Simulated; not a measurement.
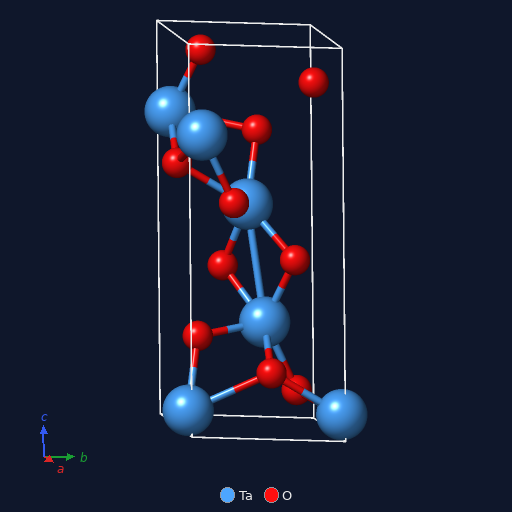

System: Ta₂O₅, space group C2 (No. 5). The picture shows the cell.

Starting cell:
```xyz
14
Lattice="-3.0141 2.5646 -0.0081 -3.0141 -2.5646 -0.0081 0.5469 0.0000 10.1659" Properties=species:S:1:pos:R:3 pbc="T T T"
Ta   -5.7295   -0.1931    0.6285
Ta   -2.4420   -0.1931    5.7195
Ta   -3.1306   -0.1931    2.7316
Ta    0.1569   -0.1931    7.8226
O    -2.2736    1.4970    2.4371
O    -2.0001   -1.0676    7.5200
O    -1.6200   -0.3144    4.0236
O    -4.3607   -0.3144    9.0985
O    -4.4301    1.1447    1.6800
O    -1.1426    1.1447    6.7711
O    -0.6651   -0.3144    9.5185
O    -3.9526   -0.3144    4.4275
O    -3.5725   -1.0676    0.9311
O    -3.2990    1.4970    6.0140
```

Computed with an electronic-structure code: rigid opening of a crystal across a plane by lengthening cell vector c along the normal, one cut a cell, unrelaxed, by plane-wave density functional theory with PAW datasets, free energies less that of the undisturbed cell; scalar-relativistic. Level: r2SCAN, no spin polarisation.

wave cutoff 500 eV; k mesh 6×6×3; occupations Gaussian; smearing width 0.05 eV; k shift (0, 0, 0) (mesh steps); start relaxed; height of the cut 0 (fraction of cell vector c).

What does the calculation give for the separation energy, traction and gap on the k mesh against opening? The opening takes the values 0.0, 0.5, 1.0, 2.0, 3.0, 6.0 Å.

The energy levels off at about 10700 mJ/m², the work of separating the two rigid halves, or 5360 mJ/m² for each new face on average. The separation energy rises from 0.0 mJ/m² at opening 0.0 Å to 10714.9 mJ/m² at 6.0 Å. The traction goes from 0.01 GPa at opening 0.0 Å to 0.44 GPa at 6.0 Å, not monotonically, with a high of 80.36 GPa at 0.5 Å. The gap on the k mesh is closed at 4 of the 6 points and is largest, 2.922 eV, at 0.0 Å. The greatest sampled traction is 80.4 GPa.

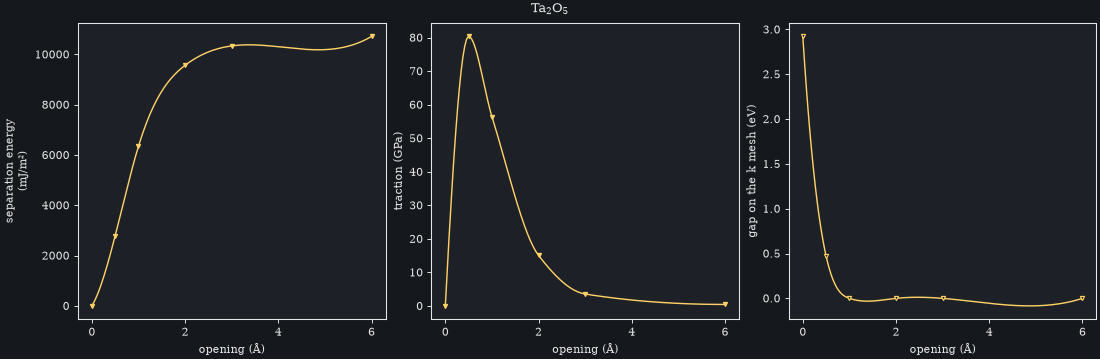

Limits of the calculation: gap closes along the scan on a mesh chosen for the insulator; odd k mesh can miss points on the zone edge.

Timing: 6 of the runs behind this (r2SCAN single point; inputs of 14 atoms) took 28 s to 2.6 min of wall time each (median 81 s), on 2 threads of Arm Neoverse V2. Launch command: `dft run input.yaml --threads 2 --pin off --max-ram 5120MiB --backend cpu --events-out ev --progress --plain --runs-dir out`. The hosts were shared, so the times are rough. The program was a development build.
